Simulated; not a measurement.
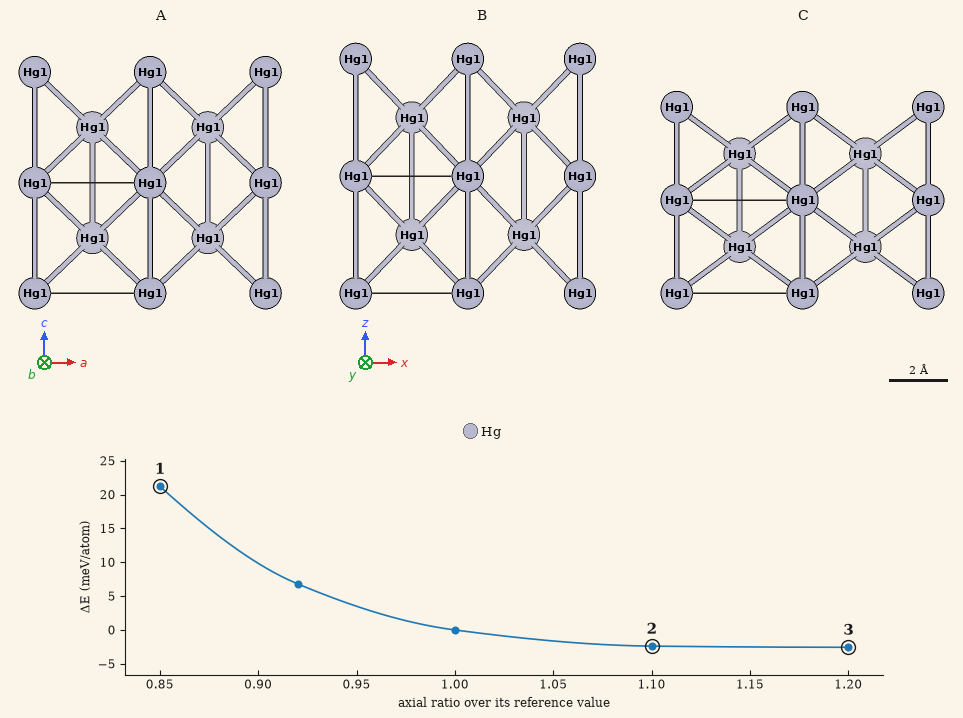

A scan of crystalline Hg (I4/mmm): the ratio of the cell's length along z to its lengths across, counted as 1 for the reference, is changed at fixed volume (a c/a path), with the atoms kept at their fractional coordinates. x, y and z are the Cartesian axes of the input. The frames are shuffled; the numbered points of the plot belong to them. Style: ball-and-stick. Shown: the conventional cell (2 times the calculation's cell), repeated 2 × 1 × 2 with one cell outlined, along the b axis. Lengths and directions refer to the drawn axes.

These are results of an electronic-structure code, DFT PBE+D3(BJ), scalar-relativistic, plane waves, PAW, not measurements. Set-up: plane-wave cutoff 420 eV; k-point mesh 20 × 20 × 20; occupations gaussian; smearing width 0.15 eV; no spin polarisation. Energies (free energies at the smearing named) are counted from the cell as listed in its source, which wasn't relaxed.

Which frame belongs to which numbered point?

Point 1 is frame C (the relative ratio 0.85, 21.2 meV/atom); 2 is frame A (the relative ratio 1.10, −2.4 meV/atom); 3 is frame B (the relative ratio 1.20, −2.6 meV/atom). Of the computed points the lowest is at the relative ratio 1.20, −2.6 meV/atom. The end points stand at 21.2 meV/atom (0.85) and −2.6 meV/atom (1.20). The unrelaxed reference is under a pressure of −2.0 GPa. The distortion keeps the space group I4/mmm. At the relative ratio 1.20 the cell of the drawing goes a 4.139 → 3.895 Å, b 4.139 → 3.895 Å, c 3.605 → 4.070 Å.

Run times: 5 of the runs behind this (PBE+D3(BJ) single point) took 11 to 14 s of wall time each (median 12 s), on one thread (processor not recorded). Launch command: `dft run input.yaml --threads 1 --pin off --max-ram 1228MiB --backend cpu --events-out ev --progress --plain --runs-dir out`. The program was a development build.
